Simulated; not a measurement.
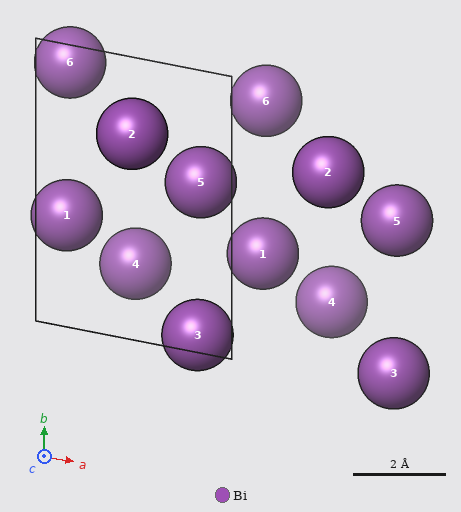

Starting structure of solid Bi (set up in C2/m). The picture is a spheres-only view of the reduced cell, repeated 2 × 1 × 1 with one cell outlined, seen along the c axis. Lengths and directions refer to the drawn axes.

Case: film's bulk on the substrate's plane, third vector and atoms relaxed.

Computed with an electronic-structure code, DFT PBE+D3(BJ), scalar-relativistic, plane waves, PAW.

Input
```yaml
crystal:
  lattice:
    - [8.3531743411, 0.0, 0.0]
    - [-4.1765871706, 7.2340611817, 0.0]
    - [-2.7259845413, 0.1011637282, 3.5452854535]
  atoms:
    - { symbol: Bi, position: [0.39519354, 0.316154832, 0.237116124] }
    - { symbol: Bi, position: [0.7285268733, 0.9828214987, 0.237116124] }
    - { symbol: Bi, position: [0.0618602066, 0.6494881653, 0.237116124] }
    - { symbol: Bi, position: [0.2714731267, 0.0171785013, 0.762883876] }
    - { symbol: Bi, position: [0.60480646, 0.683845168, 0.762883876] }
    - { symbol: Bi, position: [0.9381397934, 0.3505118347, 0.762883876] }
basis:
  ecutwfc: 420
kpoints:
  mp_grid: { grid: [6, 6, 10] }
hamiltonian:
  xc: pbe
  dispersion: d3bj
scf:
  occupations: { method: gaussian, width: 0.1 }
output:
  forces: true
  stress: true
  eigenvalues: true
relax:
  adjacent_minimum: "off"
  f_tol: 0.01
  max_steps: 50
  cell: { fix: [a, b, gamma], stress_tol: 0.1 }
```

Launched with:
```bash
dft run input.yaml --threads 8 --pin off --max-ram 20480MiB --backend cpu --events-out ev --progress --plain --runs-dir out
```

Predict the outcome.

The largest moves relative to the cell, 0.093 Å, are those of Bi1, Bi2, Bi3, Bi4, Bi5 and Bi6. Bi6 goes along [1 −3 2]. The volume changes by −0.9 %, with a 4.473 → 4.525 Å (+1.2 %), b 6.652 → 6.526 Å (−1.9 %), c 8.096 → 8.150 Å (+0.7 %), α 111.8° → 111.6°, β 102.6° → 103.4°, γ 95.3° → 96.5°. Near-neighbour distances that change, for instance: Bi1–Bi6 3.510 → 3.281 Å, Bi1–Bi6 (another image) 3.160 → 3.278 Å, Bi1–Bi4 3.160 → 3.075 Å, Bi1–Bi4 (another image) 3.067 → 3.074 Å. Bond angles that change, for instance: Bi4–Bi1–Bi6 94.1° → 98.7°, Bi6–Bi1–Bi6 171.4° → 168.4°, Bi4–Bi1–Bi4 91.8° → 94.8°. The space group (tolerance 0.01 Å) goes from C2/m (No. 12) to C2/c (No. 15). Over 7 accepted moves (10 points after the start) the energy falls by 37.9 meV per cell of the calculation. The largest force component goes from 0.11 to 0.002 eV/Å. Pressure: −1.55 GPa at the start and −1.07 GPa at the end. The line search rejected the trial steps at points 6, 8 of the run, counted from 0. At 1 point the geometry stayed and the basis and grid were re-selected for the new cell (energy shift of 0.4 meV per cell of the calculation at most each time).

Step by step:

| step | E − E(0), meV/atom | largest force component, eV/Å | pressure, GPa | volume, Å³/atom | note |
| --- | --- | --- | --- | --- | --- |
| 0 | 0.00 | 0.1081 | -1.55 | 35.705 |  |
| 1 | -2.69 | 0.1270 | -1.02 | 35.437 |  |
| 2 | -3.98 | 0.0354 | -1.20 | 35.532 |  |
| 3 | -4.29 | 0.0299 | -1.21 | 35.538 |  |
| 4 | -5.15 | 0.0446 | -0.91 | 35.312 |  |
| 5 | -5.90 | 0.0545 | -1.00 | 35.161 |  |
| 6 | -5.11 | 0.0853 | -0.61 | 35.136 | rejected |
| 7 | -6.36 | 0.0024 | -1.05 | 35.362 |  |
| 8 | -6.26 | 0.0156 | -1.11 | 35.428 | rejected |
| 9 | -6.38 | 0.0020 | -1.07 | 35.375 |  |
| 10 | -6.32 | 0.0020 | -1.07 | 35.375 | same geometry, new basis |

After the run, drawn alike:

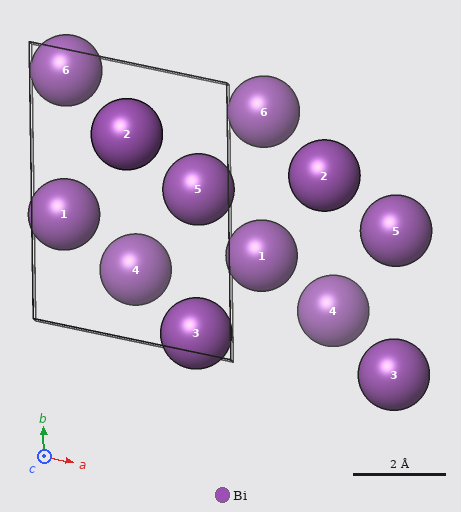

Run time: a run of the PBE+D3(BJ) cell relaxation behind this (6 atoms in its input) took 2.4 min (wall time) on 8 threads of Arm Neoverse V2, with a peak memory of 1.8 GiB. The host was shared, and the program was a development build.
